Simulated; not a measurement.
Input

```
crystal:
  lattice:
    - [4.0365, 0.0, 0.0]
    - [-2.01825, 3.4957115424, 0.0]
    - [0.0, 0.0, 5.1262]
  atoms:
    - { symbol: Te, position: [0.6666666667, 0.3333333333, 0.75] }
    - { symbol: Te, position: [0.3333333333, 0.6666666667, 0.25] }
    - { symbol: Pd, position: [0.0, 0.0, 0.0] }
hamiltonian:
  xc: hiss
  pseudopotentials: { kind: paw }
kpoints:
  mp_grid: { grid: [4, 4, 3] }
scf:
  occupations: { method: fermi_dirac, width: 0.05 }
  exx: { singularity: none }
output:
  forces: true
  stress: true
  write_density: true
  write_potential: true
  elf: true
  volumetric_format: npy
relax:
  f_tol: 0.01
  max_steps: 40
  cell: { stress_tol: 0.05 }
```

Run with:

```sh
dft run input.yaml --threads 2 --pin off --max-ram 5632MiB --backend cpu --events-out ev --progress --plain --runs-dir out
```

Below, planes, directions and counts refer to the conventional cell (a = 4.07 Å, b = 4.07 Å, c = 5.22 Å, α = 90.00°, β = 90.00°, γ = 120.00°).

The fields are those of the relaxed geometry.

Space group P-3m1.

All numbers below come from Kohn-Sham DFT of a periodic cell, HISS, built-in PAW.

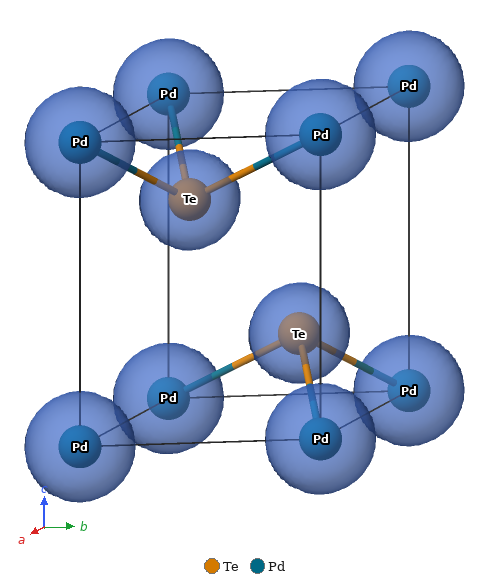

Te₂Pd. Isosurface of the valence pseudo-density at 1 e/Å³ (blue), seen slightly off an axis. Sticks mark near contacts.

In a PAW calculation such maps are meaningful between the atoms, not at the nuclei.

Question: How is the density connected at this value?

Answer: At this value the density breaks into separate islands; it holds about 70 % of the electrons treated as valence (semicore included). It bridges none of the near contacts. It is pinched off along the shortest Te–Pd (2.69 Å) contacts. On the grid the lowest density along these lines, outside the cores, is 0.44 e/Å³ (Te–Pd, 2.69 Å).

Question: Metal or insulator at this level of theory?

Answer: It has no gap at the Fermi level in this calculation; for some compounds with open d or f shells that is a failure of the functional, or of the magnetic order tried, and not a property.

Time and hardware: the HISS cell relaxation behind this (3 atoms in its input) took 88 s of wall time on 2 threads of Intel Xeon Platinum 8581C (Emerald Rapids), with a peak memory of 1.4 GiB. The host was shared, and the program was a development build.
